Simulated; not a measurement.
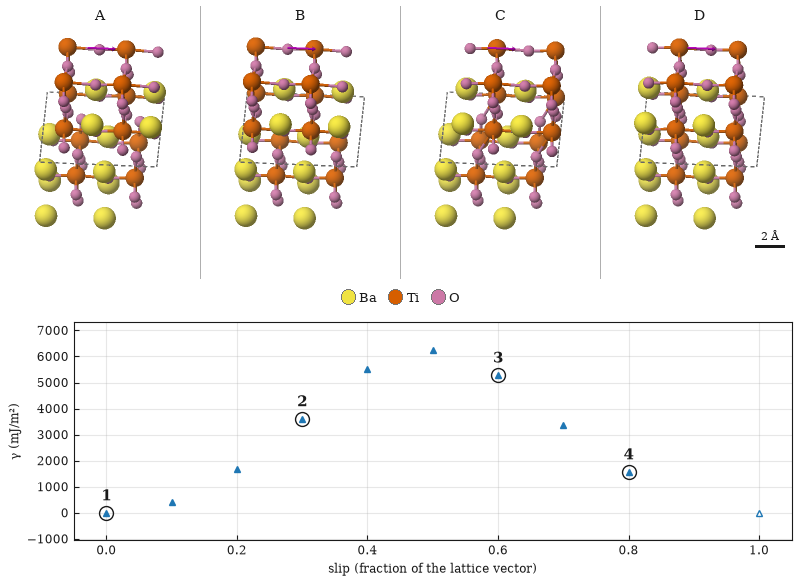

A crystal of BaTiO3 (Amm2): the crystal above a cut along the (0 1 1) plane of the conventional cell (between a plane of Ba/O below and one of O/Ti above, 1.95 Å apart) is slid rigidly by fractions of an in-plane lattice vector 4.05 Å long (a generalised stacking fault). One cut stands in each cell, which starts 12.2 Å high; nothing is relaxed, and the dashed outline marks the cut, the arrow on top the direction of slip. The frames are shuffled; the numbered points of the plot belong to them. Hollow markers are points alike by symmetry, not computed again. Style: ball-and-stick. Shown: the layers on both sides of the cut, obliquely from above.

All numbers below come from an electronic-structure code, DFT r2SCAN, scalar-relativistic, plane waves, PAW. Settings: plane-wave cutoff 500 eV; k-point mesh 6 × 6 × 2; occupations gaussian; smearing width 0.05 eV; no spin polarisation. Energies (free energies at the smearing named) are counted from the relaxed crystal.

**Which frame belongs to which numbered point?**

Point 1 is frame D (the slip 0.00, 0 mJ/m²); 2 is frame C (the slip 0.30, 3612 mJ/m²); 3 is frame B (the slip 0.60, 5284 mJ/m²); 4 is frame A (the slip 0.80, 1573 mJ/m²). The curve starts and ends at zero, since a full lattice vector restores the crystal. Its highest computed point is 6250 mJ/m² at slip 0.50. The points are too sparse to place its extrema closely. Relaxation across the fault would lower the values.

Run times: 9 of the runs behind this (r2SCAN single point; inputs of 15 atoms) needed 41 to 58 s of wall time each (median 44 s), on 2 threads of Intel Xeon at 2.7 GHz. Launch command: `dft run input.yaml --threads 2 --pin off --max-ram 5120MiB --backend cpu --events-out ev --progress --plain --runs-dir out`. The hosts were shared with other jobs. The program was a development build.
